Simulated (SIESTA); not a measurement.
# Energy of WSi2 along an even scaling of the cell

System: WSi2 (9 atoms in the cell).
Method: Kohn-Sham DFT of a periodic cell, LDA, PseudoDojo 0.4 standard, converted to PSML, no spin polarisation (SIESTA 5.4.2).

The 7 runs differ only in the geometry, by an even scaling of the cell at fixed fractional positions. The structure derives from a Materials Project entry.

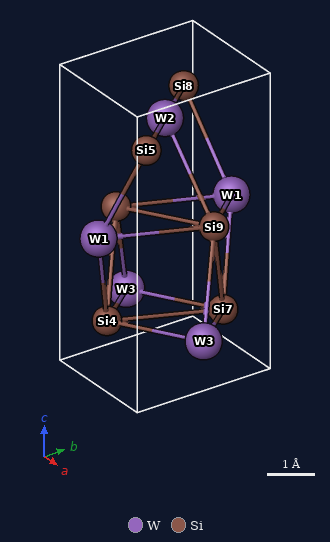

Figure 1. The structure of run 4 (ball-and-stick view of the cell of the calculation, seen slightly off an axis; atoms are numbered from 1 in the order of the input). An atom can appear more than once, as a periodic image.

**Input of run 4**
```
SystemName                      Si2W
SystemLabel                     Si2W
NumberOfSpecies                 2
NumberOfAtoms                   9
%block ChemicalSpeciesLabel
  1  74 W
  2  14 Si
%endblock ChemicalSpeciesLabel

LatticeConstant                 1.0 Ang
%block LatticeVectors
     4.6168523821     0.0000000000     0.0000000000
    -2.3084261911     3.9983114484     0.0000000000
     0.0000000000     0.0000000000     6.6532220000
%endblock LatticeVectors
AtomicCoordinatesFormat         Fractional
%block AtomicCoordinatesAndAtomicSpecies
     0.5000000000     0.0000000000     0.5000000000  1  W
     0.5000000000     0.5000000000     0.8333333333  1  W
     0.0000000000     0.5000000000     0.1666666667  1  W
     0.3272520000     0.1636260000     0.1666666667  2  Si
     0.8363740000     0.1636260000     0.8333333333  2  Si
     0.1636260000     0.3272520000     0.5000000000  2  Si
     0.6727480000     0.8363740000     0.1666666667  2  Si
     0.1636260000     0.8363740000     0.8333333333  2  Si
     0.8363740000     0.6727480000     0.5000000000  2  Si
%endblock AtomicCoordinatesAndAtomicSpecies

%block kgrid.MonkhorstPack
    5   0   0  0.0
    0   5   0  0.0
    0   0   3  0.0
%endblock kgrid.MonkhorstPack
XC.Functional                   LDA
XC.Authors                      PW92
PAO.BasisSize                   DZP
PAO.EnergyShift                 0.003 Ry
Mesh.Cutoff                     800 Ry
OccupationFunction              FD
ElectronicTemperature           0.05 eV
MaxSCFIterations                120
SCF.MustConverge                false
SCF.Mixer.Method                Pulay
SCF.Mixer.Weight                0.25
SCF.Mixer.History               8
SCF.DM.Tolerance                5.0e-05
SCF.H.Tolerance                 1.0e-03 eV
WriteForces                     true
Charge.Mulliken                 end
%block PAO.Basis
  W 5
  n=5 0 2
    3.045 0.000
  n=6 0 2
    7.565 0.000
  n=5 1 2
    3.655 0.000
  n=6 1 1
    7.565
  n=5 2 2
    6.615 0.000
%endblock PAO.Basis
```

Command:
```bash
siesta < Si2W.fdf > Si2W.out 2>&1
```

Run 6 differs from it as follows:
```diff
-     4.6168523821     0.0000000000     0.0000000000
-    -2.3084261911     3.9983114484     0.0000000000
-     0.0000000000     0.0000000000     6.6532220000
+     4.6776074070     0.0000000000     0.0000000000
+    -2.3388037035     4.0509268433     0.0000000000
+     0.0000000000     0.0000000000     6.7407744350
```

**Results, with one run withheld**

```tsv
run	volume per atom (Å³)	free energy per atom, from the lowest run given (meV)	pressure (GPa)	gap on the mesh (eV)
1	12.827	5.58	6.00	0.57
2	13.100	0.00	0.68	0.56
3	13.373	2.95	−4.03	0.52
4	13.646	13.54	−8.29	0.48
5	13.919	30.99	−12.09	0.44
6	14.192	?	?	?
7	14.465	83.52	−18.49	0.37
```

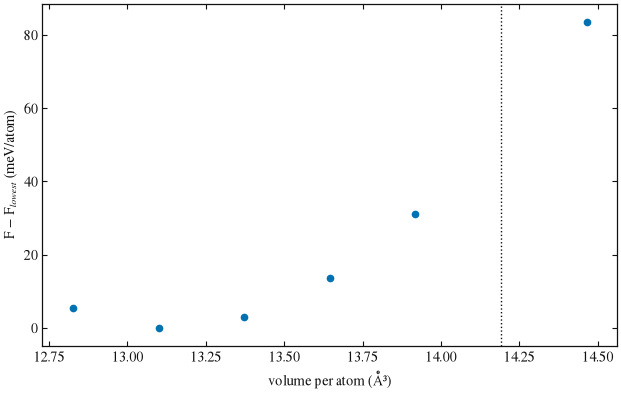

Figure 2. Free energy per atom of the runs given; the dotted line marks run 6.

Estimate the energy of run 6 from the others.

A cubic polynomial in V^(−2/3) (the Birch–Murnaghan form), fitted to the 6 runs given, misses them by at most 0.01 meV per atom. With x = V^(−2/3) − 0.17605 Å⁻², it reads F = 8.4867 − 4806 x + 6.7088e+05 x² + 7.6806e+05 x³ (meV per atom). At run 6 it gives 54.52 meV per atom, and the run itself gives 54.53. The slope of the fit gives a pressure −dF/dV of −15.48 GPa there, and the run prints −15.46 GPa. The fit has its minimum at 13.137 Å³ per atom, where V d²F/dV² gives 237 GPa. Cell shape and fractional positions are held, so this is the stiffness under even scaling; the relaxed bulk modulus wasn't computed. The gap on the mesh goes, without turning, from 0.57 eV in run 1 to 0.37 eV in run 7; run 6 has 0.41 eV. These are gaps of this functional on this mesh, which can miss the band edges; they aren't the measured gap.

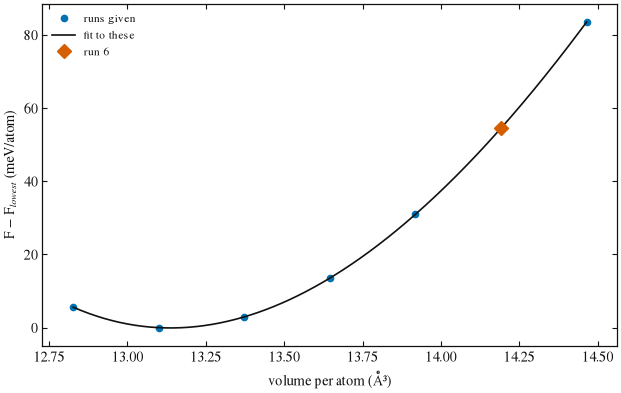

Figure 3. The fit and the withheld run.

**Some lines of the output (run 6)**
```
[...]
outcell: Cell volume (Ang**3)        :    127.7285
stepf: Fermi-Dirac step function
siesta: Etot    =     -6888.305803
siesta: FreeEng =     -6888.322544
        iscf     Eharris(eV)        E_KS(eV)     FreeEng(eV)     dDmax    Ef(eV) dHmax(eV)
siesta: E_KS(eV) =            -6894.9525
siesta: E_KS - E_eggbox =     -6894.9525
siesta: Etot    =     -6894.952491
siesta: FreeEng =     -6894.953546
siesta:         Fermi =      -4.972325
siesta: Cell volume =        127.728545 Ang**3
    Orbital volume contribution        =          10.243344 eV
```

Notes: Points of doubt noted for this run: mulliken charges of long orbitals. Spin–orbit coupling is left out, which matters for W. With a small basis of atomic orbitals these values can differ much from converged plane-wave results.

Cost: 7 timed runs behind this (LDA single point; inputs of 9 atoms) needed 3.8 to 4.8 min of wall time each (median 4.3 min), on one thread of Arm Neoverse V2. The hosts were shared, so the times are rough.
